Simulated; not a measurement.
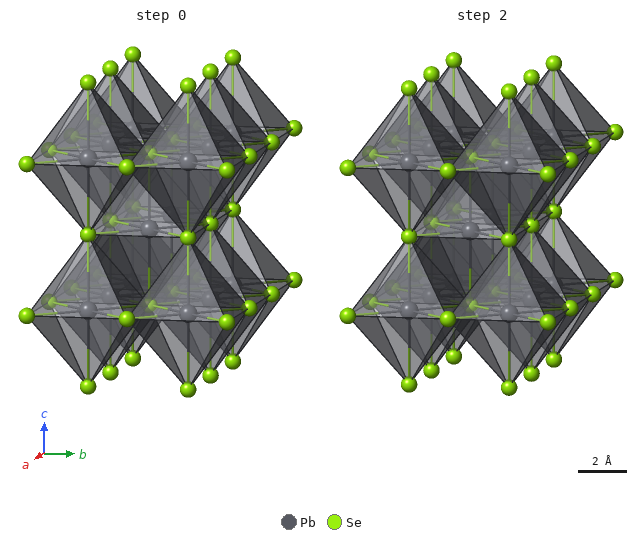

The structure of crystalline PbSe (set up in I4/mmm) before (left) and after (right) a relaxation, at one scale.

The picture is a polyhedral view of the conventional cell (2 times the calculation's cell), repeated 2 × 1 × 1 with one cell outlined, seen slightly off an axis. Lengths and directions refer to the drawn axes.

Case: film's bulk on the substrate's plane, third vector and atoms relaxed.

All numbers below come from DFT PBE, scalar-relativistic, plane waves, PAW. Set-up: plane-wave cutoff 420 eV; k-point mesh 8 × 8 × 11; occupations gaussian; smearing width 0.02 eV; no spin polarisation; cell relaxed at fixed a, b, gamma; force threshold 0.01 eV/Å; at most 50 steps.

**Summarise the run.**

No atom moves by more than 0.005 Å relative to the cell. The drawn cell changes as follows: a = b unchanged at 4.286 Å, c 6.411 → 6.248 Å (−2.5 %); the volume changes by −2.5 %. Some distances before and after: Pb–Se 3.205 → 3.124 Å. The space group stays I4/mmm (No. 139). Over 1 accepted move (2 points after the start) the energy falls by 5.7 meV per atom. All forces vanish by symmetry, so only the cell relaxes. Pressure: 1.42 GPa at the start and 2.52 GPa at the end. At 1 point the geometry stayed and the basis and grid were re-selected for the new cell (energy shift of 0.1 meV per atom at most each time). Cost: 36 s on 1 thread of Intel(R) Xeon(R) Platinum 8259CL CPU @ 2.50GHz (Skylake/Cascade Lake), with other jobs on the host, peak memory 0.56 GiB.
